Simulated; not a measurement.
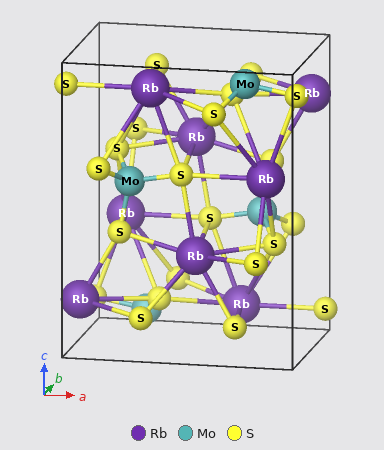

A ball-and-stick rendering, viewed slightly off an axis. The conventional unit cell is outlined; an atom on or near a face, edge or corner is repeated at each equivalent position.

Contacts drawn as bonds: Mo–S up to 2.76 Å, Rb–S up to 4.23 Å (cut-off distances).

The composition is Rb₂MoS₄.

### To which atoms is each Mo bonded?

Each Mo has four S in a tetrahedral arrangement.

### Describe the connectivity.

With all bonds counted the structure is a three-dimensional framework. Leaving out the bonds to Rb, what remains is separate MoS4 groups.

Starting structure: a measured structure from the Crystallography Open Database. The atoms were relaxed in a fixed cell with DFT, PBE, plane-wave PAW, scalar-relativistic.

Run time: the run behind this (28 atoms in its input) needed 6 min of wall time on one thread of Arm Neoverse V1, with a peak memory of 1.7 GiB. The host was shared, so the time is rough. The program was a development build.
